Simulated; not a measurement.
System: SiO2.

Input file:

```
crystal:
  lattice:
    - [4.0200394256, 2.3209708445, 2.6318872008]
    - [-4.0200394256, 2.3209708445, 2.6318872008]
    - [0.0, -4.6419416891, 2.6318872008]
  atoms:
    - { symbol: Si, position: [0.7146837089, 0.2853162911, 0.5] }
    - { symbol: Si, position: [0.5, 0.7146837089, 0.2853162911] }
    - { symbol: Si, position: [0.2853162911, 0.5, 0.7146837089] }
    - { symbol: O, position: [0.3093517594, 0.6906482406, 0.5] }
    - { symbol: O, position: [0.5, 0.3093517594, 0.6906482406] }
    - { symbol: O, position: [0.6906482406, 0.5, 0.3093517594] }
    - { symbol: O, position: [0.0, 0.3340182142, 0.6659817858] }
    - { symbol: O, position: [0.6659817858, 0.0, 0.3340182142] }
    - { symbol: O, position: [0.3340182142, 0.6659817858, 0.0] }
basis:
  ecutwfc: 500
kpoints:
  mp_grid: { grid: [6, 6, 6] }
  band_path:
    path:
      - [[0.0, 0.0, 0.0], [0.5, 0.0, 0.0], [0.5, -0.5, 0.5], [0.3809774, -0.6190226, 0.3809774]]
      - [[0.3809774, 0.3809774, 0.3809774], [0.0, 0.0, 0.0], [0.5, -0.5, 0.0]]
    npoints: 14
hamiltonian:
  xc: r2scan
scf:
  occupations: { method: gaussian, width: 0.02 }
  n_extra_bands: 22
output:
  forces: true
  stress: true
  eigenvalues: true
  populations: true
  dos: { projected: true, de: 0.02, nscf_kmesh: { grid: [9, 9, 9] } }
  bader: true
  write_density: true
  write_potential: true
  elf: true
  volumetric_format: npy
```

Command:

```sh
dft run input.yaml --threads 2 --pin off --max-ram 5120MiB --backend cpu --events-out ev --progress --plain --runs-dir out
```

Below, planes, directions and counts refer to the conventional cell (a = 8.04 Å, b = 8.04 Å, c = 7.90 Å, α = 90.00°, β = 90.00°, γ = 120.00°).

Space group R32; a cell that goes back to a database of computed crystals (as listed there, or changed since), not necessarily the ambient phase; not relaxed (largest force 0.4 eV/Å); computed pressure about −4 GPa in this cell.

The calculation used DFT r2SCAN, scalar-relativistic, plane waves, PAW.

What will maps of the valence pseudo-density and electron localisation function show?

Answer. Si–O (1.62 Å): ρ at the midpoint is about 1.2 e/Å³; the ELF peaks at about 0.85 between the atoms; a polar covalent bond.
Bader's partition of the density gives Si +3.35 and O −1.68 e.

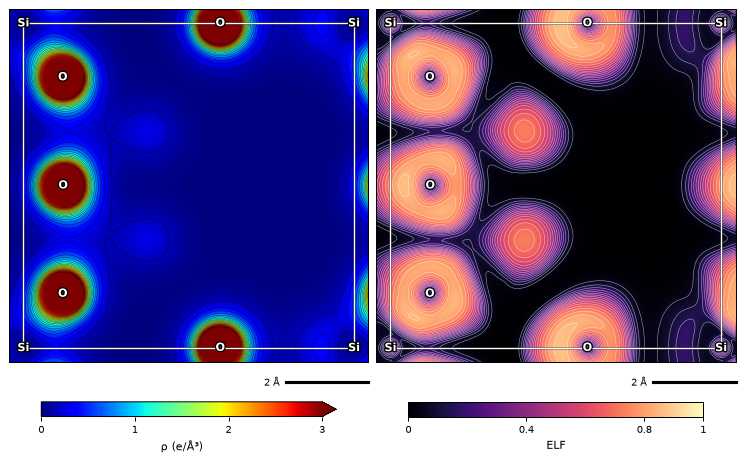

Computed valence pseudo-density and electron localisation function on the (100) plane of the conventional cell, in this order. Atoms just off the plane (Si, 0.8 Å away) can leave unmarked features too.

The density is the valence pseudo-density of a PAW calculation; it isn't the true density close to the nuclei.

The r2SCAN single point behind this (9 atoms in its input) took 2 min (wall time) on 2 threads of Arm Neoverse V2, with a peak memory of 0.87 GiB. The host was shared, and the program was a development build.
